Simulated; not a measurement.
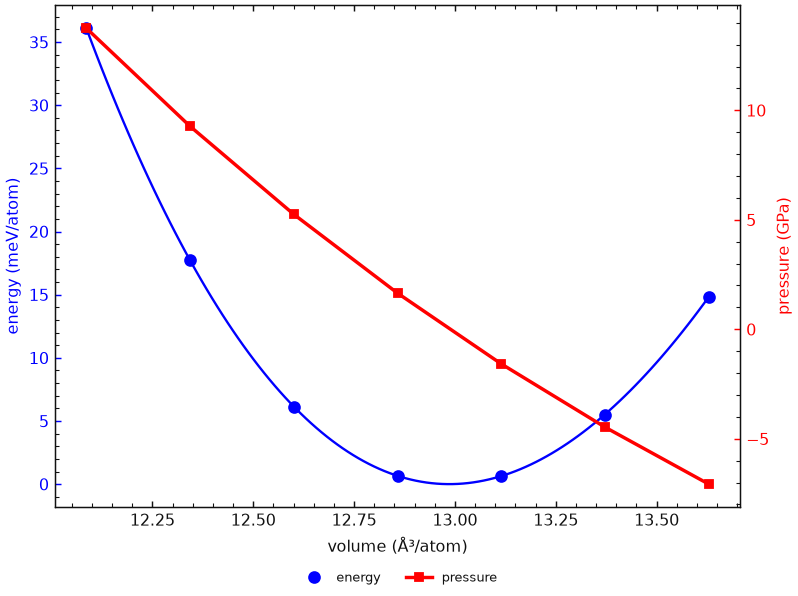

The plot gives the computed energy and pressure against volume for BaTiO₃, space group Pm-3m (No. 221).

Cell as given: a = 4.006 Å, b = 4.006 Å, c = 4.006 Å, α = 90.00°, β = 90.00°, γ = 90.00°; 5 atoms.

Calculation: plane-wave DFT, no spin polarisation; energies at scaled volumes of the given cell, shape and fractions fixed, counted from the fit's minimum, third-order Birch-Murnaghan fit. Level: PBE.

k mesh 7×7×7; occupations Fermi–Dirac; smearing width 0.05 eV; potentials built-in PAW; wave cutoff 420 eV; density cutoff 1680 eV.

Tabulate the plotted points.

```csv
volume (Å³/atom),energy (meV/atom),pressure (GPa)
12.09,36.10,13.75
12.34,17.74,9.27
12.60,6.12,5.25
12.86,0.65,1.65
13.11,0.66,-1.58
13.37,5.51,-4.47
13.63,14.82,-7.07
```

Timing: the PBE equation of state behind this (5 atoms in its input) took 10 s of wall time on 2 threads of Arm Neoverse V1. The host was shared, and the program was a development build.
